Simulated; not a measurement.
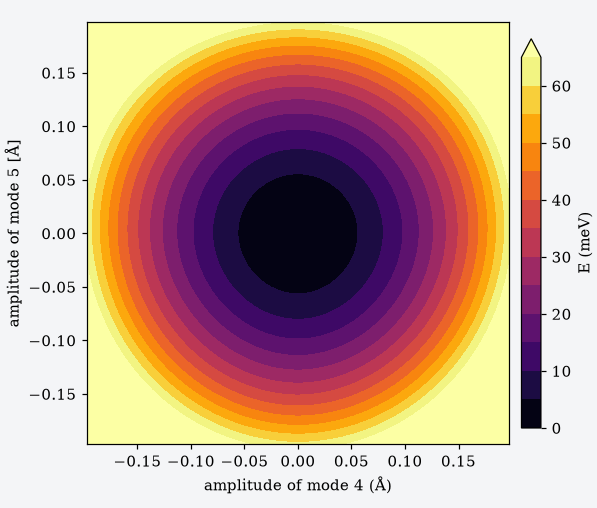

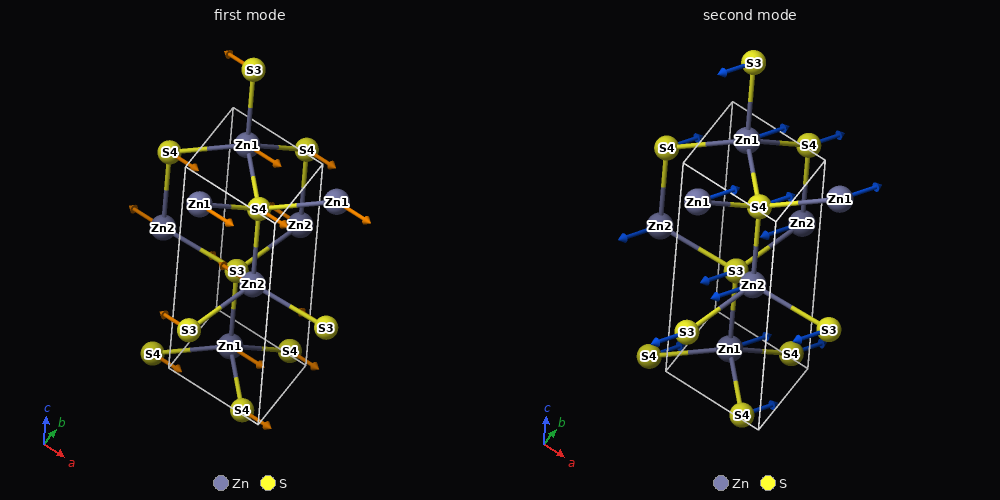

Energy landscape of ZnS (P6_3mc, No. 186; 4 atoms in the cell). The energy is mapped over two normal modes frozen in (zone-centre modes of the 4-atom cell of this scan). The first coordinate is: amplitude of mode 4 (69 cm⁻¹), largest displacement; the second: amplitude of mode 5 (69 cm⁻¹), largest displacement. Nothing is relaxed (the cell and all other modes fixed). Grid: 5 × 5 points; 15 points were computed and 10 follow by symmetry. Points are written as (first, second). All energies are given in meV per cell relative to the lowest grid point. All numbers below come from DFT PBEsol, scalar-relativistic, plane waves, PAW. Settings: cutoff 520 eV, k-mesh 9×9×6 in the order of the run's cell vectors, gaussian smearing 0.05 eV, no spin polarisation.

The picture shows filled contours, one colour for all values above the top of the scale. Between grid points the surface is interpolated. The second picture is the structure at the lowest point

Question: Where are the wells?

Answer: The lowest grid point is at (0.000 Å, 0.000 Å). No other kind of well shows on this grid. The highest grid point, (−0.197 Å, −0.197 Å), lies 133 meV above the lowest. The gap on the k-mesh is 2.2 eV at the lowest point and runs from 2.0 to 2.2 eV over the map.

Grid values (meV):

| second ↓, first → | −0.197 | −0.099 | 0.000 | 0.099 | 0.197 |
| --- | --- | --- | --- | --- | --- |
| 0.197 | 128 | 80 | 64 | 80 | 128 |
| 0.099 | 77 | 30 | 15 | 30 | 77 |
| 0.000 | 63 | 15 | 0 | 15 | 63 |
| −0.099 | 81 | 31 | 15 | 31 | 81 |
| −0.197 | 133 | 79 | 61 | 79 | 133 |

Each point was launched as `dft run input.yaml --threads 1 --pin off --max-ram 2048MiB --backend cpu --events-out ev --progress --plain --runs-dir out`. The whole map (15 points run) took 14 min on 1 thread of Arm Neoverse N1 (shared host).
